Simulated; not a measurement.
## Mending a geometry relaxation on TiH

System: TiH (P4₂/mmc, 4 atoms in the cell).
Method of run A: DFT, PBE, plane waves, PAW, no spin polarisation.

The structure derives from a Materials Project entry. Some settings of this run were made unusual or wrong on purpose. Text and figures count atoms from 1; the logs count them from 0 in places.

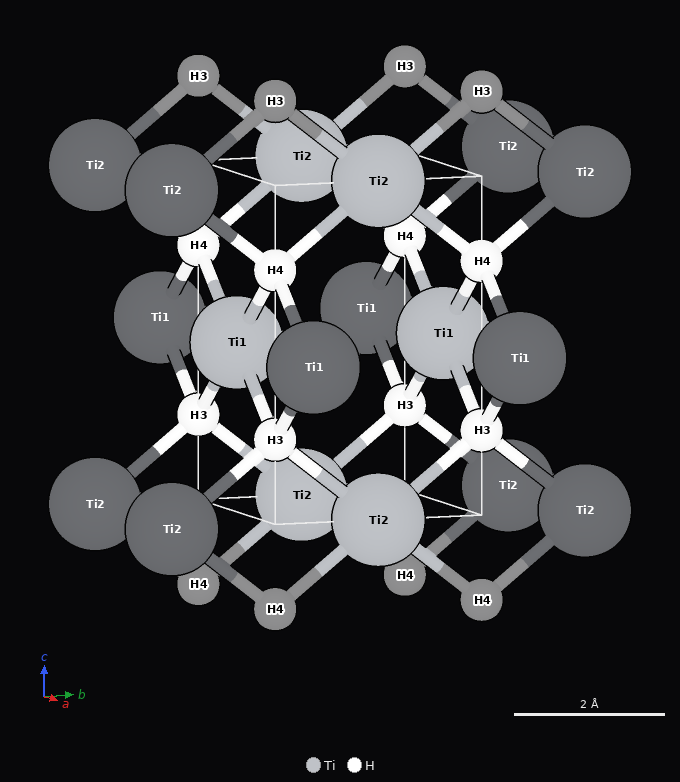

Fig. 1: The input geometry (ball-and-stick view of the cell of the calculation, seen slightly off an axis; neighbours outside the cell are drawn fainter; atoms are numbered from 1 in the order of the input).

Input, run A:
```yaml
crystal:
  lattice:
    - [2.9474928546, 0.0, 0.0]
    - [0.0, 2.9474928546, 0.0]
    - [0.0, 0.0, 4.56814048]
  atoms:
    - { symbol: Ti, position: [0.5, 0.0, 0.5] }
    - { symbol: Ti, position: [0.0, 0.5, 0.0] }
    - { symbol: H, position: [0.0, 0.0, 0.25] }
    - { symbol: H, position: [0.0, 0.0, 0.75] }
basis:
  ecutwfc: 420
kpoints:
  mp_grid: { grid: [1, 1, 1] }
hamiltonian:
  xc: pbe
scf:
  occupations: { method: gaussian, width: 0.1 }
  max_iter: 50
output:
  forces: true
  eigenvalues: true
  stress: true
relax:
  adjacent_minimum: "off"
  f_tol: 0.01
  max_steps: 80
  cell: { stress_tol: 0.05 }
```

Command:
```bash
dft run input.yaml --threads 1 --pin off --max-ram 2560MiB --backend cpu --events-out ev --progress --plain --runs-dir out
```

Hardware: 1 thread of Intel Xeon @ 2.50GHz (Skylake/Cascade Lake), 189 GiB of memory available, shared host.

Output, shortened to warnings, some set-up lines, iterations and results (run A):
```
Basis set: ecut = 420 eV, 763 PW (Γ), exchange–correlation on 40×40×64 points (8 copies of the dense FFT grid, shifted against one another)
Symmetry: 16 space group operations
k-points: 1
Initial density: superposition of atomic densities (neutral atoms: chi_scale 0, normalization atom), corrected by the library's trained network
[...]
SCF iter   1: F=—  HF=-5036.046653 eV  |F-HF|=—  |Δ(HF+E_count)|=         —  Δρ=1.05e-1  dr2=2.20e0  ethr=1.77e-3  ⟨swp⟩=3.0  Hψ=71  notcnv=0
SCF iter   2: F=—  HF=-5035.652826 eV  |F-HF|=—  |Δ(HF+E_count)|=   3.94e-1  Δρ=4.06e-2  dr2=2.87e-1  ethr=1.77e-3  ⟨swp⟩=3.0  Hψ=40  notcnv=0
SCF iter   3: F=—  HF=-5035.655453 eV  |F-HF|=—  |Δ(HF+E_count)|=   2.63e-3  Δρ=2.13e-2  dr2=9.17e-2  ethr=1.10e-3  ⟨swp⟩=2.0  Hψ=24  notcnv=0
SCF iter   4: F=—  HF=-5035.718480 eV  |F-HF|=—  |Δ(HF+E_count)|=   6.30e-2  Δρ=3.73e-2  dr2=2.89e-1  ethr=3.53e-4  ⟨swp⟩=2.0  Hψ=33  notcnv=0  recentre
SCF iter   5: F=—  HF=-5035.648400 eV  |F-HF|=—  |Δ(HF+E_count)|=   7.01e-2  Δρ=1.55e-2  dr2=4.53e-2  ethr=3.53e-4  ⟨swp⟩=3.0  Hψ=41  notcnv=0
[... 192 lines ...]
SCF iter   4: F=—  HF=-5043.257021 eV  |F-HF|=—  |Δ(HF+E_count)|=   1.98e-9  Δρ=1.90e-6  dr2=8.78e-10  ethr=4.57e-11  ⟨swp⟩=1.0  Hψ=17  notcnv=0
SCF iter   5: F=—  HF=-5043.257021 eV  |F-HF|=—  |Δ(HF+E_count)|=   1.38e-9  Δρ=4.21e-7  dr2=4.09e-11  ethr=3.38e-12  ⟨swp⟩=2.0  Hψ=19  notcnv=0
SCF iter   6: F=-5043.257021 eV  HF=-5043.257021 eV  |F-HF|=9.09e-13  |Δ(HF+E_count)|=  4.82e-11  Δρ=4.23e-8  dr2=2.85e-13  ethr=1.00e-12  ⟨swp⟩=3.0  Hψ=49  notcnv=0
SCF 23 converged in 6 iterations: F = -5043.257021 eV  dr2 = 2.85e-13
relax step  23: F+E_penalty+E_count = -5043.25702058 eV  Δ(F+E_penalty+E_count) = -5.602e-4 eV  max|allowed force component| = 4.796e-28 eV/Å  Δτ_max = 0.0000 Å  P = +0.009 …
basis re-selected at this cell: Δ(F+E_penalty+E_count) = -5.602e-4 eV, ΔP = -0.005 GPa vs the last step (what re-selecting the basis moved, of the pressure what is left beyond the Pulay correction that the steps carried, after the strain that the cell walked since its last selection, with what the …
SCF converged after 6 iterations
Free energy (F): -5043.257021 eV
Harris-Foulkes:  -5043.257021 eV  (|F-HF|=9.09e-13)
Internal energy: -5043.144933 eV  (E = F + TS)
E sigma→0 (E₀):  -5043.200977 eV
Entropy (-TS):   -0.112088 eV (-28.022 meV/atom)
Fermi energy:    7.274951 eV
--- Per-component energies (eV) ---
  E_band       = -429.429549
  E_kinetic    = 556.642776
  E_local      = -2207.287263  (includes V_loc(G=0)·N_el)
  E_nonlocal   = 13.954372
  E_hartree    = 909.217311
  E_xc         = -213.540646
  E_vxc        = -267.862504  (∫ρ·V_xc dr)
  E_paw        = -2096.105635  (= ΣΔE_a)
  E_vpaw       = -343.310018  (= ΣTr[D̂ρ^β])
  E_aug_tail   = -0.001538  (compensation charges beyond the density's cutoff)
  E_ewald      = -2006.024310
  E_smearing   = -0.112088  (= −TS)
  E_closure    = -0.000000  (closes the sum)
  Σ components = -5043.257021   (vs F -5043.257021, Δ=0.00e0)
--- Forces (eV/Å), atoms counted from 1 ---
  atom   1  Ti    -0.00000000     0.00000000     0.00000000
  atom   2  Ti     0.00000000    -0.00000000    -0.00000000
  atom   3  H      0.00000000     0.00000000    -0.00000000
  atom   4  H      0.00000000    -0.00000000     0.00000000
  max |Σ_I F_I| component: 4.07e-28 eV/Å
--- Stress (GPa, compression-positive) ---
        0.000578      -0.000000      -0.000000
       -0.000000       0.000578      -0.000000
       -0.000000      -0.000000       0.025575
  P = ⅓ Tr σ = 0.0089 GPa (0.089 kbar)
--- Relaxed structure (20 steps of the walk, 20 accepted, 3 SCFs on fresh bases) ---
  F+E_penalty+E_count = -5043.25702058 eV   max|allowed force component| = 4.796e-28 eV/Å   (the final SCF, on the basis selected at the relaxed cell)
  cell:  # Å, volume = 47.8308 Å³
    - [2.4656802421619104, 1.620667421886872e-33, 0.0]
    - [9.54978115825036e-34, 2.465680242161911, 0.0]
    - [0.0, 0.0, 7.867459512122632]
  atoms:
    - { symbol: Ti, position: [0.5, 7.24192019996973e-36, 0.5] }
    - { symbol: Ti, position: [-3.256097334489045e-35, 0.49999999999999994, 2.2558993413598542e-35] }
[...]
```

What went wrong, and how is the input to be mended?

This input holds a deliberate fault: one k-point for a small cell (`kpoints.mp_grid.grid`). One point cannot sample the zone of a small cell. The program still converged; that alone doesn't make its numbers results for the intended system.

A run of the same system that converges differs from this input as follows (lines with − go, lines with + come):
```diff
-  mp_grid: { grid: [1, 1, 1] }
+  mp_grid: { grid: [16, 16, 10] }
-  max_iter: 50
```

Output, shortened to warnings, some set-up lines, iterations and results (run B):
```
Basis set: ecut = 420 eV, 763 PW (Γ), exchange–correlation on 40×40×64 points (8 copies of the dense FFT grid, shifted against one another)
Symmetry: 16 space group operations
k-points: 270 of 2560
Initial density: superposition of atomic densities (neutral atoms: chi_scale 0, normalization atom), corrected by the library's trained network
[...]
SCF iter   1: F=—  HF=-5032.575896 eV  |F-HF|=—  |Δ(HF+E_count)|=         —  Δρ=9.96e-3  dr2=3.05e-2  ethr=1.77e-3  ⟨swp⟩=4.1  Hψ=19746  notcnv=0
SCF iter   2: F=—  HF=-5032.571330 eV  |F-HF|=—  |Δ(HF+E_count)|=   4.57e-3  Δρ=4.95e-3  dr2=7.01e-3  ethr=1.17e-4  ⟨swp⟩=2.0  Hψ=7759  notcnv=0
SCF iter   3: F=—  HF=-5032.570456 eV  |F-HF|=—  |Δ(HF+E_count)|=   8.74e-4  Δρ=1.25e-3  dr2=6.16e-4  ethr=2.70e-5  ⟨swp⟩=2.0  Hψ=5528  notcnv=0
SCF iter   4: F=—  HF=-5032.570373 eV  |F-HF|=—  |Δ(HF+E_count)|=   8.35e-5  Δρ=3.16e-4  dr2=3.95e-5  ethr=2.37e-6  ⟨swp⟩=2.0  Hψ=5472  notcnv=0
SCF iter   5: F=—  HF=-5032.570433 eV  |F-HF|=—  |Δ(HF+E_count)|=   6.04e-5  Δρ=5.64e-5  dr2=7.55e-7  ethr=1.52e-7  ⟨swp⟩=2.0  Hψ=5234  notcnv=0
[... 24 lines ...]
SCF iter   6: F=-5032.571833 eV  HF=-5032.571833 eV  |F-HF|=9.09e-13  |Δ(HF+E_count)|=  9.09e-13  Δρ=1.33e-8  dr2=6.35e-14  ethr=1.00e-12  ⟨swp⟩=1.0  Hψ=4590  notcnv=0
SCF iter   7: F=-5032.571833 eV  HF=-5032.571833 eV  |F-HF|=0.00e0  |Δ(HF+E_count)|=  9.09e-13  Δρ=6.63e-9  dr2=8.87e-15  ethr=1.00e-12  ⟨swp⟩=1.0  Hψ=4590  notcnv=0
SCF iter   8: F=-5032.571833 eV  HF=-5032.571833 eV  |F-HF|=1.82e-12  |Δ(HF+E_count)|=  1.82e-12  Δρ=9.81e-10  dr2=2.29e-16  ethr=1.00e-12  ⟨swp⟩=1.0  Hψ=10262  notcnv=0
SCF 4 converged in 8 iterations: F = -5032.571833 eV  dr2 = 2.29e-16
relax step   4: F+E_penalty+E_count = -5032.57183347 eV  Δ(F+E_penalty+E_count) = -2.361e-4 eV  max|allowed force component| = 4.337e-19 eV/Å  Δτ_max = 0.0000 Å  P = -0.005 …
basis re-selected at this cell: Δ(F+E_penalty+E_count) = -2.361e-4 eV, ΔP = +0.002 GPa vs the last step (what re-selecting the basis moved, of the pressure what is left beyond the Pulay correction that the steps carried, after the strain that the cell walked since its last selection, with what the …
SCF converged after 8 iterations
Free energy (F): -5032.571833 eV
Harris-Foulkes:  -5032.571833 eV  (|F-HF|=1.82e-12)
Internal energy: -5032.560937 eV  (E = F + TS)
E sigma→0 (E₀):  -5032.566385 eV
Entropy (-TS):   -0.010897 eV (-2.724 meV/atom)
Fermi energy:    11.951812 eV
--- Per-component energies (eV) ---
  E_band       = -345.688009
  E_kinetic    = 573.943189
  E_local      = -1730.703110  (includes V_loc(G=0)·N_el)
  E_nonlocal   = 17.710060
  E_hartree    = 702.340994
  E_xc         = -214.520775
  E_vxc        = -269.354768  (∫ρ·V_xc dr)
  E_paw        = -2095.646465  (= ΣΔE_a)
  E_vpaw       = -341.962973  (= ΣTr[D̂ρ^β])
  E_aug_tail   = -0.002395  (compensation charges beyond the density's cutoff)
  E_ewald      = -2285.682435
  E_smearing   = -0.010897  (= −TS)
  E_closure    = 0.000000  (closes the sum)
  Σ components = -5032.571833   (vs F -5032.571833, Δ=0.00e0)
--- Forces (eV/Å), atoms counted from 1 ---
  atom   1  Ti    -0.00000000     0.00000000     0.00000000
  atom   2  Ti     0.00000000     0.00000000     0.00000000
  atom   3  H      0.00000000     0.00000000    -0.00000000
  atom   4  H      0.00000000     0.00000000    -0.00000000
  max |Σ_I F_I| component: 8.67e-19 eV/Å
--- Stress (GPa, compression-positive) ---
       -0.003789       0.000000       0.000000
        0.000000      -0.003789       0.000000
        0.000000       0.000000      -0.006079
  P = ⅓ Tr σ = -0.0046 GPa (-0.046 kbar)
--- Relaxed structure (3 steps of the walk, 3 accepted, 1 SCFs on fresh bases) ---
  F+E_penalty+E_count = -5032.57183347 eV   max|allowed force component| = 4.337e-19 eV/Å   (the final SCF, on the basis selected at the relaxed cell)
  cell:  # Å, volume = 39.9953 Å³
    - [2.949081821667505, 2.080279081443237e-35, 0.0]
    - [2.080279081443237e-35, 2.949081821667505, 0.0]
    - [0.0, 0.0, 4.598696814892272]
  atoms:
    - { symbol: Ti, position: [0.5, -2.233344978031551e-37, 0.5] }
    - { symbol: Ti, position: [7.848612351368046e-36, 0.5, 4.2160041986870683e-35] }
[...]
```

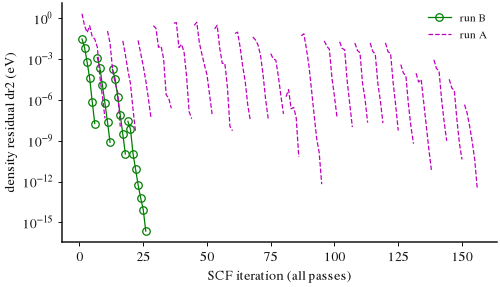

Fig. 2: Convergence of the two runs: density residual dr2 against the SCF iteration. A break in a curve parts two SCF passes. Run B takes 26 iterations in all, and run A takes 156.

The two runs side by side:

```tsv
quantity	run A	run B
outcome	converged	converged
free energy per atom (eV)	−1260.8143	−1258.1430
energy per atom, smearing taken to zero (eV)	−1260.8002	−1258.1416
pressure (GPa)	0.01	0.00
volume per atom (Å³)	11.96	10.00
largest force (eV/Å)	0.000	0.000
SCF iterations	156	26
irreducible k-points	1	270
wall time (shared host)	43 s	2.4 min
```

The free energy of run B is 2671.3 meV per atom higher, which comes mainly from the change of mesh; a solver setting shouldn't move a converged energy. The volume per atom goes from 11.96 to 10.00 Å³. The SCF takes 26 iterations over all geometry steps against 156. The irreducible k-points go from 1 to 270. On the same kind of shared host run B took about 3.4 times as long.
